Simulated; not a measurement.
Consider Nb.

Space group Fm-3m; the calculation finds a residual pressure of about −7 GPa at this fixed cell. This isn't the usual form at ambient conditions.

```cif
data_structure
_symmetry_space_group_name_H-M 'P 1'
_symmetry_Int_Tables_number 1
_cell_length_a 4.2300
_cell_length_b 4.2300
_cell_length_c 4.2300
_cell_angle_alpha 90.000
_cell_angle_beta 90.000
_cell_angle_gamma 90.000
_cell_volume 75.69
loop_
_atom_site_label
_atom_site_type_symbol
_atom_site_fract_x
_atom_site_fract_y
_atom_site_fract_z
_atom_site_occupancy
Nb1 Nb 0.00000 0.00000 0.00000 1
Nb2 Nb 0.50000 0.50000 0.00000 1
Nb3 Nb 0.50000 0.00000 0.50000 1
Nb4 Nb 0.00000 0.50000 0.50000 1
```

Computed with DFT PBEsol, scalar-relativistic, plane waves, PAW.

**Which states lie at the band edges, or at the Fermi level if it is a metal?**

The calculation finds no gap at the Fermi level.
The states at the Fermi level: Nb 4d (90 %) by Löwdin projection on a minimal orbital set.

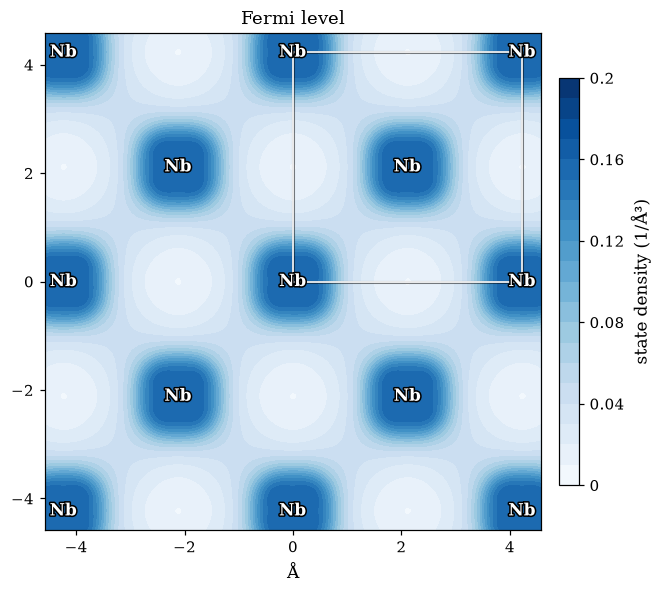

Computed densities of these states (window −0.25 to +0.25 eV about the Fermi level) on the (100) plane of the conventional cell.

The plotted fields are those of the smooth pseudo-waves, so they aren't physical inside the PAW spheres.

Timing: of two timed runs behind this, the shorter took 1.8 s of wall time and the longer 3.8 s, on one thread of Arm Neoverse V1. Launch command: `dft run input.yaml --threads 1 --pin off --max-ram 2560MiB --backend cpu --events-out ev --progress --plain --runs-dir out`. The hosts were shared with other jobs. The program was a development build.
